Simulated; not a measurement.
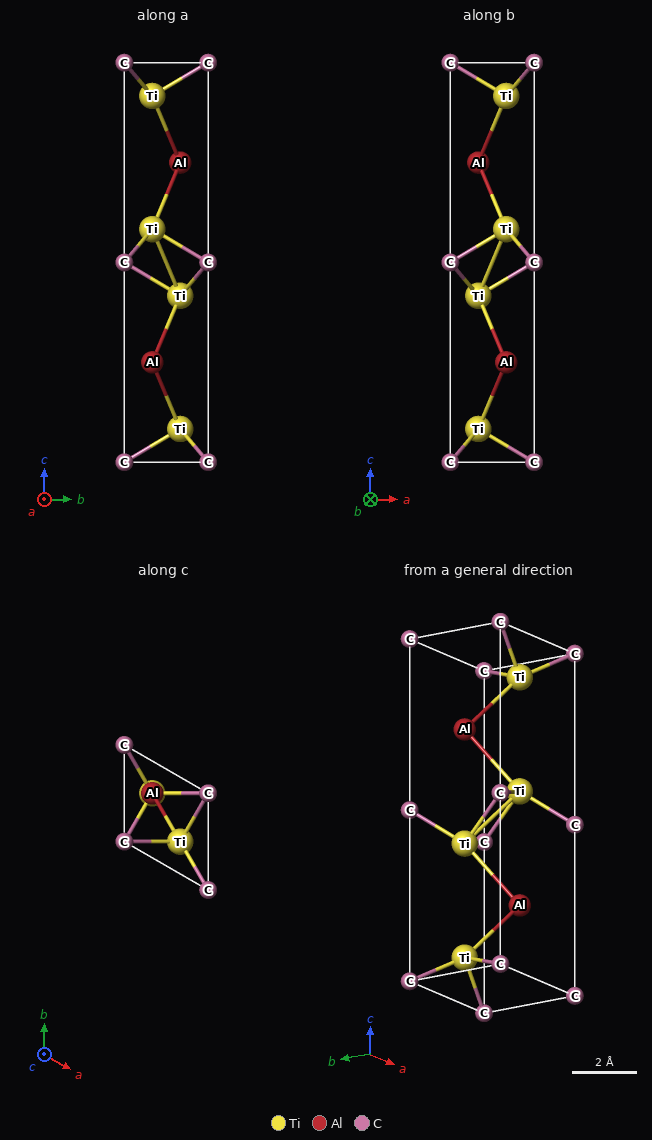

The image is a ball-and-stick drawing of a crystal, viewed along the a axis, along the b axis, along the c axis and from a general direction. The conventional unit cell is drawn as a box.

Unit-cell dimensions: a = 3.04 Å, b = 3.04 Å, c = 12.55 Å, α = 90.00°, β = 90.00°, γ = 120.00°.

Bonds are drawn for Al–Ti up to 3.14 Å, C–Ti up to 2.57 Å, Ti–Ti up to 2.94 Å (cut-off distances).

The composition is Ti₂AlC.

**Name the space group.**

P6_3/mmc (No. 194), with Ti on 4f, Al on 2d and C on 2a.

**What is the topology of the bonding, in broad terms?**

The bonds build a three-dimensional framework.

Its origin is a structure listed in the Materials Project. The cell was then strained or its atoms displaced on purpose. An electronic-structure calculation with the program was run on it.

At this level of theory the run's own cell isn't at rest (compressed, at 18 GPa and force components up to 1.4 eV/Å), so its distances can differ from those at equilibrium, the more so the softer the solid.

The PBEsol single point behind this (8 atoms in its input) took 3.7 s (wall time) on 2 threads of AMD EPYC 9R45 (Zen 5), with a peak memory of 0.67 GiB. Command: `dft run input.yaml --threads 2 --pin off --max-ram 5120MiB --backend cpu --events-out ev --progress --plain --runs-dir out`. The host was shared, and the program was a development build.
